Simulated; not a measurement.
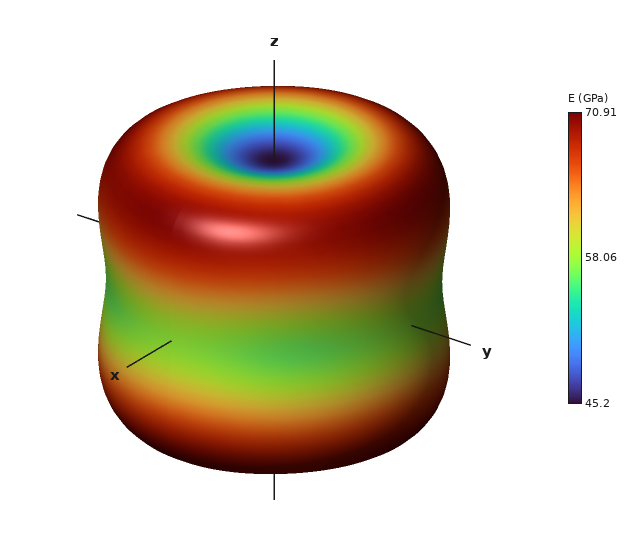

Method: elastic stress-strain coefficients at zero temperature from small strains of the given cell, Voigt order xx yy zz yz xz xy, Cartesian axes of the cell vectors; plane waves with PAW datasets, Γ-centred k mesh. Level: PBE, no spin polarisation.

| setting | value |
| --- | --- |
| wave cutoff | 420 eV |
| k mesh | 6×6×4 |
| occupations | fixed |
| ions | relaxed |
| strain amplitude | 0.002 |

Starting cell:
```xyz
12
Lattice="5.0834 0.0000 0.0000 0.0000 5.0834 0.0000 0.0000 0.0000 7.1009" Properties=species:S:1:pos:R:3 pbc="T T T"
Si    4.0355    4.0355    3.5505
Si    3.5895    1.4939    1.7752
Si    1.0478    1.0478    0.0000
Si    1.4939    3.5895    5.3257
O     1.3157    2.0664    5.8637
O     0.4753    3.8574    4.0885
O     3.7677    3.0170    2.3133
O     4.6081    1.2260    0.5380
O     3.8574    0.4753    3.0124
O     3.0170    3.7677    4.7877
O     1.2260    4.6081    6.5629
O     2.0664    1.3157    1.2372
```

Young's modulus as a surface whose radius and colour give its value in each direction for SiO₂, space group P4_32_12 (No. 96).

Over all directions E runs from 45 to 71 GPa, a ratio of 1.57. E is 58 GPa along x, 58 GPa along y and 45 GPa along z, and 70 GPa along the body diagonal x + y + z. The Hill averages are K = 16 GPa and G = 41 GPa, Poisson's ratio −0.20; K/G = 0.39.

The PBE elastic-constant run behind this (12 atoms in its input) took 10 min (wall time) on 4 threads of Arm Neoverse V1, with a peak memory of 0.8 GiB. Launch command: `dft run input.yaml --threads 4 --pin off --max-ram 12288MiB --backend cpu --events-out ev --progress --plain --runs-dir out`. The host was shared with other jobs. The program was a development build.
